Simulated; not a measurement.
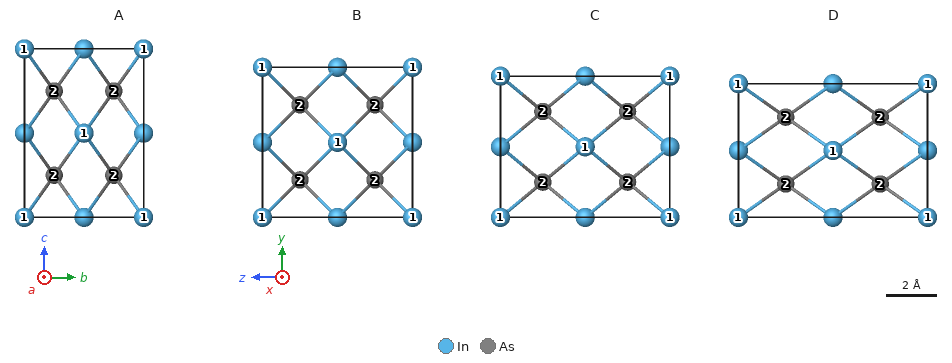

Frames of a one-coordinate scan of a crystal of InAs (F-43m). x, y and z are the Cartesian axes of the input. A ball-and-stick model of the conventional cell (4 times the calculation's cell), seen along the a axis. Lengths and directions refer to the drawn axes.

These are results of DFT PBE, scalar-relativistic, plane waves, PAW, not measurements. Set-up: plane-wave cutoff 420 eV; k-point mesh 16 × 16 × 16; occupations gaussian; smearing width 0.15 eV; no spin polarisation. Energies (free energies at the smearing named) are counted from the cell as listed in its source, which wasn't relaxed.

### What is being scanned?

The ratio of the cell's length along z to its lengths across, counted as 1 for the reference, is changed at fixed volume (a tetragonal or Bain path), with the atoms kept at their fractional coordinates. In the frames the relative ratio is 0.707 (A), 1.00 (B), 1.20 (C), 1.414 (D). Their energies are 131 meV/atom, 0 meV/atom, 78 meV/atom, 302 meV/atom.

Timing: 5 of the runs behind this (PBE single point; inputs of 2 atoms) needed 18 to 26 s of wall time each (median 18 s), on one thread of Intel Xeon at 2.7 GHz (where recorded). Some hosts were shared with other jobs. The program was a development build.
